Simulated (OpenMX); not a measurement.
# KCl (Sylvite) (Fm-3m) in OpenMX: relaxation of cell and atoms with PBE+D3(BJ)

Aim: the relaxation of cell and atoms of KCl (Sylvite) with PBE+D3(BJ).

Everything below comes from runs of OpenMX 3.8.5. Logs are shortened: lines on timing, memory, paths and dates and some standing lists are left out, and cuts for length are marked.

### Step 1. The structure

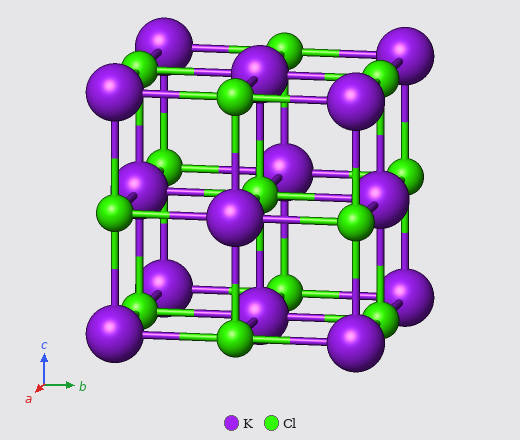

The structure, seen slightly off an axis (potassium purple, chlorine green).

### Step 2. Relaxation of cell and atoms, PBE+D3(BJ)

Input file run.py:

```python
from ase.io import read
from ase.calculators.openmx import OpenMX
from ase.calculators.mixing import SumCalculator
from dftd3.ase import DFTD3
from ase.optimize import BFGS
from ase.filters import FrechetCellFilter

atoms = read('KCl.cif')

def calculator():
    omx = OpenMX(
        label='KCl',
        command='openmx',
        nohup=True,
        xc='GGA-PBE',
        kpts=(5, 5, 5),
        system_currentdirectory='./',
        data_path='./DFT_DATA13',
        level_of_fileout=0,
        definition_of_atomic_species=[['K', 'K10.0-s3p2d1', 'K_PBE13'], ['Cl', 'Cl7.0-s2p2d1f1', 'Cl_PBE13']],
        atoms_speciesandcoordinates_unit='Ang',
        atoms_speciesandcoordinates=[['1', 'K', '0', '0', '0', 4.5, 4.5], ['2', 'Cl', '0', '0', '0', 3.5, 3.5]],
        scf_spinpolarization='off',
        scf_electronictemperature=580.226,
        scf_energycutoff=300.0,
        scf_maxiter=100,
        scf_eigenvaluesolver='band',
        scf_mixing_type='rmm-diisk',
        scf_init_mixing_weight=0.05,
        scf_min_mixing_weight=0.001,
        scf_max_mixing_weight=0.3,
        scf_mixing_history=25,
        scf_mixing_startpulay=8,
        scf_criterion=1e-08,
    )
    return SumCalculator([omx, DFTD3(method='pbe', damping='d3bj')])

atoms.calc = calculator()
opt = BFGS(FrechetCellFilter(atoms), trajectory='opt.traj')
done = opt.run(fmax=0.02, steps=16)
print('converged', done)
print('cell', atoms.cell.cellpar().round(5))
print('stress_eV_A3', atoms.get_stress().round(8).tolist())
print('forces_eV_A', atoms.get_forces().round(6).tolist())
print('energy_eV', round(atoms.get_potential_energy(), 6))
print('dispersion_eV', round(atoms.calc.mixer.calcs[1].get_potential_energy(atoms), 6))
```

Input file KCl.cif:

```cif
data_KCl
_cell_length_a 4.44978055
_cell_length_b 4.44978055
_cell_length_c 4.44978055
_cell_angle_alpha 60.00000000
_cell_angle_beta 60.00000000
_cell_angle_gamma 60.00000000
_space_group_name_H-M_alt 'P1'
_space_group_name_Hall 'P 1'
_space_group_IT_number 1
loop_
_space_group_symop_operation_xyz
'x,y,z'
loop_
_atom_site_label
_atom_site_type_symbol
_atom_site_symmetry_multiplicity
_atom_site_Wyckoff_symbol
_atom_site_fract_x
_atom_site_fract_y
_atom_site_fract_z
_atom_site_occupancy
K1 K 1 a 0.0000000000 0.0000000000 0.0000000000 1
Cl1 Cl 1 a 0.5000000000 0.5000000000 0.5000000000 1
```

Potentials or basis: OpenMX 2013 PBE set, K10.0-s3p2d1, Cl7.0-s2p2d1f1, grid cutoff 300 Ry.

Started as:

```bash
$ python run.py > run.log
```

Standard output:

```text
Required cutoff energy (Ryd) for 3D-grids = 300.0000
      Used cutoff energy (Ryd) for 3D-grids = 272.5094, 272.2342, 272.7757
  Num. of grids of a-, b-, and c-axes = 36, 36, 36

  Num.Grid1.    36
  Num.Grid2.    36
  Num.Grid3.    36

  Cell_Volume =    417.758072779853 (Bohr^3)
  GridVol     =      0.008954005332 (Bohr^3)
  Cell vectors (bohr) of the grid cell (gtv)
    gtv_a =  0.233078169186,  0.000003958554,  0.000002637673
    gtv_b =  0.116542512797,  0.201963549815, -0.000024967157
    gtv_c =  0.116542380979,  0.067297720089,  0.190208545484
    |gtv_a| =  0.233078169235
    |gtv_b| =  0.233176828536
    |gtv_c| =  0.233003005278

***********************************************************

***********************************************************
                  SCF history at MD= 1
***********************************************************

   SCF=   1  NormRD=  1.000000000000  Uele= -10.434514048710
   SCF=   2  NormRD=  0.389976414066  Uele= -10.412314736701
   SCF=   3  NormRD=  0.349878008713  Uele= -10.390643611258
   SCF=   4  NormRD=  0.182198379577  Uele= -10.292955118617
   SCF=   5  NormRD=  0.118344325448  Uele= -10.247841450317
   SCF=   6  NormRD=  0.086307686015  Uele= -10.225783012349
   SCF=   7  NormRD=  0.064236644496  Uele= -10.213992451351
   SCF=   8  NormRD=  0.047543327589  Uele= -10.207034161986
   SCF=   9  NormRD=  0.004187554239  Uele= -10.193021358650
   SCF=  10  NormRD=  0.000272260029  Uele= -10.191429620974
   SCF=  11  NormRD=  0.000039845531  Uele= -10.191282787987
   SCF=  12  NormRD=  0.000000617810  Uele= -10.191299880173
   SCF=  13  NormRD=  0.000000052171  Uele= -10.191299736946
   SCF=  14  NormRD=  0.000000008014  Uele= -10.191299709227
   SCF=  15  NormRD=  0.000000000801  Uele= -10.191299704609

***********************************************************
        Total energy (Hartree) at MD = 1
***********************************************************

  Uele.        -10.191299704609

  Ukin.         15.790581700067
  UH0.        -535.314227633953
  UH1.           0.011266603216
  Una.         -23.166892895604
  Unl.           6.632483801107
  Uxc0.         -4.179119230870
  Uxc1.         -4.179119230870
  Ucore.       500.180115182968
  Uhub.          0.000000000000
  Ucs.           0.000000000000
[... 94 lines left out ...]
   13    0.04569544003028   0.04569544003028
   14    0.04570858780322   0.04570858780322
   [... 20 higher levels ...]

***********************************************************
                   Mulliken populations
***********************************************************

  Total spin moment (muB)   0.000000000

                    Up spin      Down spin     Sum           Diff
      1    K      4.249311470  4.249311470   8.498622940   0.000000000
      2   Cl      3.750688530  3.750688530   7.501377060   0.000000000

 Sum of MulP: up   =     8.00000 down          =     8.00000
              total=    16.00000 ideal(neutral)=    16.00000

  Decomposed Mulliken populations

    1    K          Up spin      Down spin     Sum           Diff
            multiple
  s           0    1.001792474  1.001792474   2.003584947   0.000000000
   sum over m      1.001792474  1.001792474   2.003584947   0.000000000
  s           1    0.084479867  0.084479867   0.168959735   0.000000000
   sum over m      0.084479867  0.084479867   0.168959735   0.000000000
  s           2    0.002447340  0.002447340   0.004894680   0.000000000
   sum over m      0.002447340  0.002447340   0.004894680   0.000000000
   sum over m+mul  1.088719681  1.088719681   2.177439362   0.000000000
  px          0    0.999862753  0.999862753   1.999725505   0.000000000
  py          0    0.999826252  0.999826252   1.999652504   0.000000000
  pz          0    0.999824897  0.999824897   1.999649794   0.000000000
   sum over m      2.999513901  2.999513901   5.999027802   0.000000000
  px          1    0.024634106  0.024634106   0.049268212   0.000000000
  py          1    0.024602129  0.024602129   0.049204258   0.000000000
  pz          1    0.024500644  0.024500644   0.049001287   0.000000000
   sum over m      0.073736879  0.073736879   0.147473758   0.000000000
   sum over m+mul  3.073250780  3.073250780   6.146501560   0.000000000
  d3z^2-r^2   0    0.009776991  0.009776991   0.019553981   0.000000000
  dx^2-y^2    0    0.016186329  0.016186329   0.032372658   0.000000000
  dxy         0    0.016216633  0.016216633   0.032433265   0.000000000
  dxz         0    0.022582494  0.022582494   0.045164988   0.000000000
  dyz         0    0.022578563  0.022578563   0.045157125   0.000000000
   sum over m      0.087341009  0.087341009   0.174682018   0.000000000
   sum over m+mul  0.087341009  0.087341009   0.174682018   0.000000000

    2   Cl          Up spin      Down spin     Sum           Diff
            multiple
  s           0    0.969618778  0.969618778   1.939237556   0.000000000
   sum over m      0.969618778  0.969618778   1.939237556   0.000000000
  s           1   -0.000226589 -0.000226589  -0.000453178   0.000000000
   sum over m     -0.000226589 -0.000226589  -0.000453178   0.000000000
   sum over m+mul  0.969392189  0.969392189   1.938784378   0.000000000
  px          0    0.924615937  0.924615937   1.849231874   0.000000000
  py          0    0.924534907  0.924534907   1.849069814   0.000000000
  pz          0    0.924572279  0.924572279   1.849144558   0.000000000
   sum over m      2.773723123  2.773723123   5.547446247   0.000000000
  px          1    0.001019098  0.001019098   0.002038196   0.000000000
  py          1    0.001034080  0.001034080   0.002068160   0.000000000
  pz          1    0.001033916  0.001033916   0.002067832   0.000000000
   sum over m      0.003087094  0.003087094   0.006174188   0.000000000
   sum over m+mul  2.776810217  2.776810217   5.553620435   0.000000000
  d3z^2-r^2   0    0.000383850  0.000383850   0.000767700   0.000000000
  dx^2-y^2    0    0.000725800  0.000725800   0.001451600   0.000000000
  dxy         0    0.000726178  0.000726178   0.001452357   0.000000000
  dxz         0    0.001068620  0.001068620   0.002137240   0.000000000
  dyz         0    0.001068504  0.001068504   0.002137008   0.000000000
   sum over m      0.003972952  0.003972952   0.007945904   0.000000000
   sum over m+mul  0.003972952  0.003972952   0.007945904   0.000000000
  f5z^2-3r^2  0    0.000061376  0.000061376   0.000122753   0.000000000
  f5xz^2-xr^2 0    0.000048449  0.000048449   0.000096897   0.000000000
  f5yz^2-yr^2 0    0.000048374  0.000048374   0.000096747   0.000000000
  fzx^2-zy^2  0    0.000123743  0.000123743   0.000247486   0.000000000
  fxyz        0    0.000124016  0.000124016   0.000248032   0.000000000
  fx^3-3*xy^2 0    0.000029664  0.000029664   0.000059329   0.000000000
  f3yx^2-y^3  0    0.000077550  0.000077550   0.000155100   0.000000000
   sum over m      0.000513171  0.000513171   0.001026343   0.000000000
   sum over m+mul  0.000513171  0.000513171   0.001026343   0.000000000

***********************************************************
       xyz-coordinates (Ang) and forces (Hartree/Bohr)
***********************************************************

<coordinates.forces
  2
    1     K    -0.00000  -0.00000   0.00000   0.000000001066 -0.000000000790  0.000000000150
    2    Cl     4.44029   2.56480   1.81156   0.000000000519  0.000000000428  0.000000000242
coordinates.forces>

***********************************************************
       Fractional coordinates of the final structure
***********************************************************

     1      K     0.99999999953911   0.99999999970492   0.00000000017374
     2     Cl     0.50000000000634   0.49999999991349   0.50000000013484
```

run.log:

```text
Step     Time          Energy          fmax
BFGS:    0    -1203.811068        0.028393
BFGS:    1    -1203.811091        0.026475
BFGS:    2    -1203.811243        0.004651
converged True
cell [ 4.44023  4.44211  4.4388  59.99558 59.98746 60.01205]
stress_eV_A3 [-1.766e-05, -0.00014556, 0.00010861, 3.724e-05, -3e-08, -1.88e-06]
forces_eV_A [[0.0, -0.0, 0.0], [0.0, 0.0, 0.0]]
energy_eV -1203.811243
dispersion_eV -0.390099
```

Wall time 3 min (1 thread of Arm Neoverse V1, shared host); peak memory 0.77 GiB.

Results:

```
Free energy                : -1203.8112 eV
Relaxed volume             : 30.95 Å³/atom
Relaxed cell               : a = 4.440 Å, b = 4.442 Å, c = 4.439 Å, α = 60.00°, β = 59.99°, γ = 60.01°
Space group after relaxing : Fm-3m (No. 225)
Energy gained by relaxing  : 0.1 meV/atom
Ionic steps                : 3
Pressure after relaxing    : 0.0 GPa
Band gap on the k mesh     : 5.48 eV, direct
Mulliken charges           : K +0.50; Cl -0.50 e
Dispersion energy per atom : -0.195 eV
```

Step by step:
```
step  energy change (eV)  largest force (eV/Å)  pressure (GPa)  volume (Å³)
   1              0.0000                0.0000           -0.12        62.30
   2              0.0000                0.0000           -0.11        62.27
   3             -0.0002                0.0000            0.00        61.91
```

Final structure:
```xyz
2
Lattice="4.4402 0.0001 0.0001 2.2202 3.8475 -0.0005 2.2202 1.2820 3.6235" Properties=species:S:1:pos:R:3 pbc="T T T"
K     0.0000    0.0000    0.0000
Cl    4.4403    2.5648    1.8116
```

Levels at points of the mesh, in eV from the valence-band top:
| k point | band 5 | band 6 | band 7 | band 8 | band 9 | band 10 | band 11 | band 12 |
| --- | --- | --- | --- | --- | --- | --- | --- | --- |
| (0.00, 0.00, 0.00) | -10.67 | 0.00 | 0.00 | 0.00 | 5.48 | 8.60 | 8.62 | 8.62 |

Caveat: Mulliken charges move with the basis; volumes in these bases differ from converged ones by about 1 %, for some elements by several; the basis of atomic orbitals isn't converged, which shifts pressures, moduli and gaps.
